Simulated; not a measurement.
Single-point calculation, with input and output: C₁₀N (part 1 of 3)

The run: single-point calculation of C₁₀N (slab, 11 atoms in the cell). Method and program: DFT PBE, scalar-relativistic, plane waves, PAW, PAW set soft_1, spin-polarised.

The structure derives from a Materials Project entry. Figures and captions count atoms from 1; the log counts them from 0 in places.

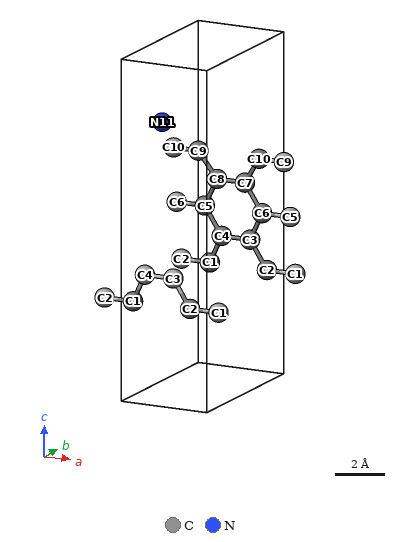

Figure 1. The input geometry (ball-and-stick view of the cell of the calculation, with the vacuum cut short, seen slightly off an axis; neighbours outside the cell are drawn fainter; atoms are numbered from 1 in the order of the input). An atom can appear more than once, as a periodic image.

Summary

```csv
quantity,value
outcome,converged
electrons treated,45
free energy,−2878.6164 eV
"work function, top face",5.36 eV
"work function, bottom face",5.86 eV
Fermi energy,−4.041 eV
gap on the k-point mesh,none (metallic)
net moment of the cell,2.74 μB
integrated absolute moment,3.95 μB
work function (upper face),5.36 eV
largest force (length of the vector),6.346 eV/Å
hardware,"1 thread of Arm Neoverse V2, 24 GiB of memory available, shared host"
wall time,3.6 min
peak memory,1 GiB
```

Input
```yaml
crystal:
  lattice:
    - [4.2718357703, 0.0, 0.0]
    - [-2.1359178851, 8.6110540208, 0.0]
    - [0.0, 0.0, 21.7788018017]
  atoms:
    - { symbol: C, position: [0.1564123854, 0.9794914374, 0.1836648332] }
    - { symbol: C, position: [0.823079052, 0.9794914374, 0.1836648332] }
    - { symbol: C, position: [0.6461581041, 0.9589828748, 0.2397038187] }
    - { symbol: C, position: [0.3128247707, 0.9589828748, 0.2397038187] }
    - { symbol: C, position: [0.1338042997, 0.9383829232, 0.2956575719] }
    - { symbol: C, position: [0.8045779685, 0.9383827251, 0.2956575751] }
    - { symbol: C, position: [0.6222261961, 0.9176688953, 0.3518722096] }
    - { symbol: C, position: [0.2954420885, 0.9176689045, 0.3518721269] }
    - { symbol: C, position: [0.0947394968, 0.8987958534, 0.403088809] }
    - { symbol: C, position: [0.8040524346, 0.8987951336, 0.4030892921] }
    - { symbol: "N", position: [0.3447394968, 1.1487958534, 0.519256816], spin: 3.0 }
basis:
  ecutwfc: 420
kpoints:
  mp_grid: { grid: [7, 3, 1] }
hamiltonian:
  xc: pbe
  pseudopotentials: { kind: paw, paw: { folder: soft_1 } }
scf:
  occupations: { method: gaussian, width: 0.1 }
output:
  forces: true
  eigenvalues: true
  populations: true
magnetization:
  spin_polarized: true
efield:
  axis: 3
  dipole_correction: true
  ramp_width: 0.04
```

Launch command:
```bash
dft run input.yaml --threads 1 --pin off --max-ram 3072MiB --backend cpu --events-out ev --progress --plain --runs-dir out
```

What the program printed
```
Engine: dft, aarch64-unknown-linux-gnu
Pseudopotentials: kind: paw
Pseudopotential: C, paw, valence charge 4, recommended cutoff 420 eV (normal), [file]
Pseudopotential: N, paw, valence charge 5, recommended cutoff 420 eV (normal), [file]
Functional definition: PBE
  parameter kappa = 0.804
  parameter beta = 0.06672455060314922
  exchange = pbe_x(kappa = kappa, mu = beta*pi^2/3)
  correlation = pbe_c(beta = beta)
Crystal: 11 atoms, lattice volume = 801.133 Å³
Basis set: ecut = 420 eV, 15631 PW (Γ), exchange–correlation on 60×120×300 points (8 copies of the dense FFT grid, shifted against one another)
Bands: 35, of which v1, the nominal top of the filled ones, is band 23 counted from 1 (22 counted from 0)
Symmetry: 1 space group operations
k-points: 11 of 21 (time reversal used)
Non-local potential: C, projectors of the file, l = 0: 2, l = 1: 2, l = 2: 1
Non-local potential: N, projectors of the file, l = 0: 2, l = 1: 2, l = 2: 1
PAW form: soft (Blöchl's): semilocal exchange-correlation on the pseudo side does not see the compensation charge
PAW one-centre angular grid: C, 110 points (default); XC on 64 Gauss nodes
PAW one-centre angular grid: N, 110 points (default); XC on 64 Gauss nodes
Starting moments: Σ|m| = 3 μB on 1 of 11 sites
Initial wavefunctions: pseudopotential atomic-orbital guess
Functional: x = pbe(κ = 0.804, μ = 0.2195149727645171), c = pbe(β = 0.06672455060314922)
```
